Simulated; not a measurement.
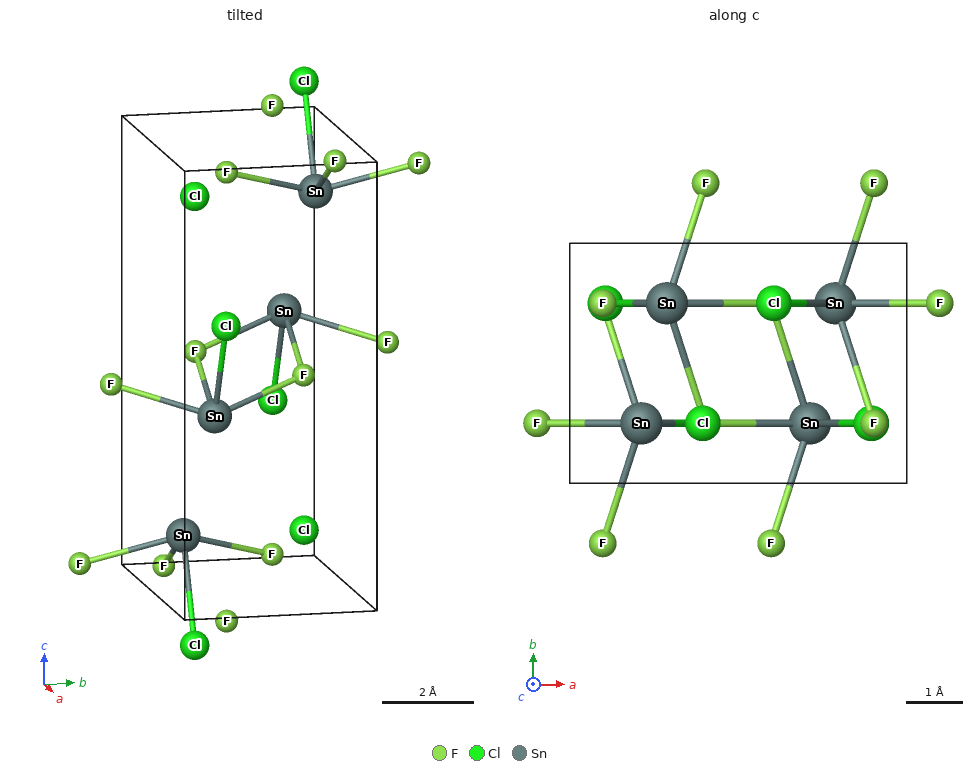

Ball-and-stick drawing of the structure, looking slightly off an axis and along the c axis. The outline marks the conventional unit cell. Some neighbours outside the box are added. Cell: a = 6.10 Å, b = 4.35 Å, c = 10.10 Å, α = 90.00°, β = 90.00°, γ = 90.00°.

The geometry is that of a structure as deposited in the Crystallography Open Database, scaled to 98.9 % of the listed volume, without relaxation. The program was used for an electronic-structure calculation on it.

Question: What structure is drawn here?

Answer: It has the composition SnClF. The lattice is primitive orthorhombic and the space group Pnma (No. 62). The cell comprises 4 formula units: 4 Sn, 4 Cl, 4 F. F bonds to three Sn in a distorted trigonal planar arrangement at about 2.2 to 2.4 Å. The Cl atoms are each bonded to one Sn at about 2.5 Å. Every Sn atom has three F and one Cl (about 2.2 to 2.4 Å to F, 2.5 Å to Cl) as neighbours. The bonds build SnClF chains along [010].

The calculation used DFT, PAW plane waves, r2SCAN, with a 500 eV plane-wave basis, Brillouin-zone sampling on a 4×6×3 mesh, cold smearing of 0.21 eV, no spin polarisation.

Question: Does it come out as a metal, or with a gap?

Answer: An insulator at this level, with a gap of 3.68 eV on the k-mesh.

Question: What are the atomic charges by Bader's partition?

Answer: Sn +1.49 e; Cl -0.69 e; F -0.80 e.

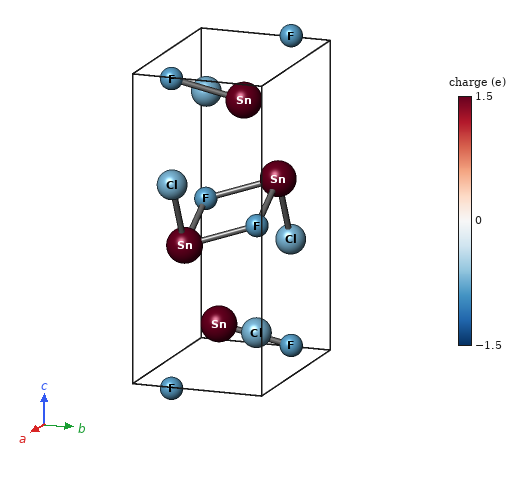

The atoms coloured by those charges. The run's cell of 12 atoms is drawn.

Question: Does the calculation find this structure at rest?

Answer: No. The largest force is 0.33 eV/Å, on F. The pressure is 1.2 GPa, so the cell would expand.

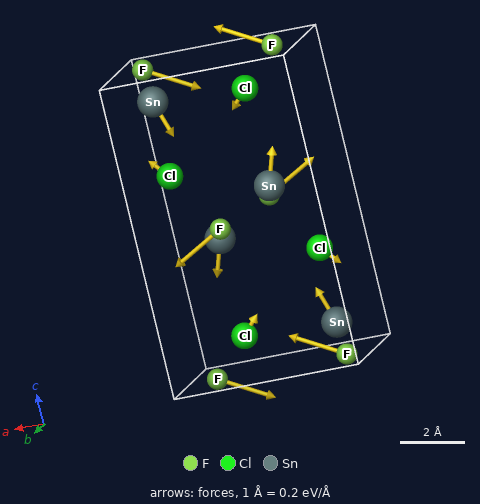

The forces as arrows. The run's cell of 12 atoms is drawn.

Time and hardware: the run behind this (12 atoms in its input) took 4.4 min of wall time on one thread (processor not recorded). The program was a development build.
